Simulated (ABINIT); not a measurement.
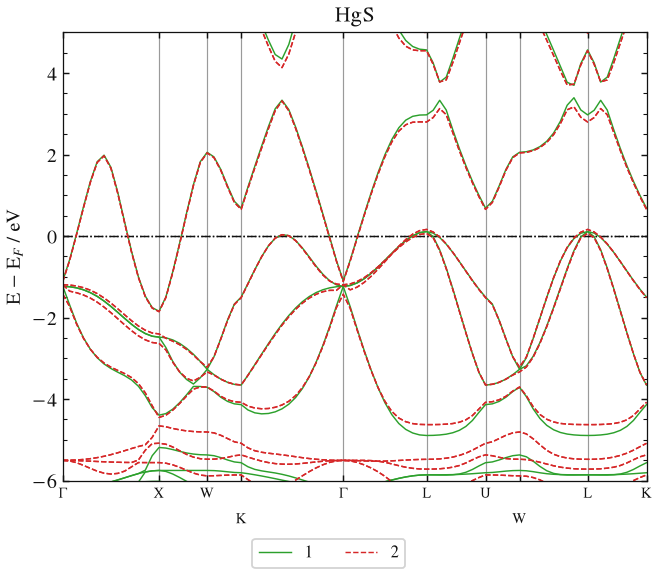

Band structures of rocksalt HgS, space group Fm-3m, 2 atoms in the primitive cell (cubic a = 5.582 Å), by two methods on the same cell. Each is counted from its own Fermi level.

Which curve is which? The methods: LDA+SOC, LDA.

1 is LDA; 2 is LDA+SOC. LDA gives a metal and LDA+SOC gives a metal. Spin-orbit coupling splits levels that are degenerate without it.

Settings. LDA: JTH PAW LDA v2.0, no spin polarisation, no spin-orbit coupling, 8×8×8 k mesh, 544 eV cutoff, Fermi-Dirac smearing of 0.05 eV (ABINIT 10.8.3 (patched build)). LDA+SOC: JTH PAW LDA v2.0, spin-orbit coupling, no magnetisation, 8×8×8 k mesh, 544 eV cutoff, Fermi-Dirac smearing of 0.05 eV (ABINIT 10.8.3 (patched build)).

The cell is at −7 GPa in LDA and −8 GPa in LDA+SOC. The usual form of HgS is cinnabar.

Of two timed runs behind this (inputs of 2 atoms), the shorter took 80 s of wall time and the longer 6.3 min, on one thread of Arm Neoverse V1 or Arm Neoverse V2. Among them: LDA band structure, 80 s. The hosts were shared, so the times are rough.
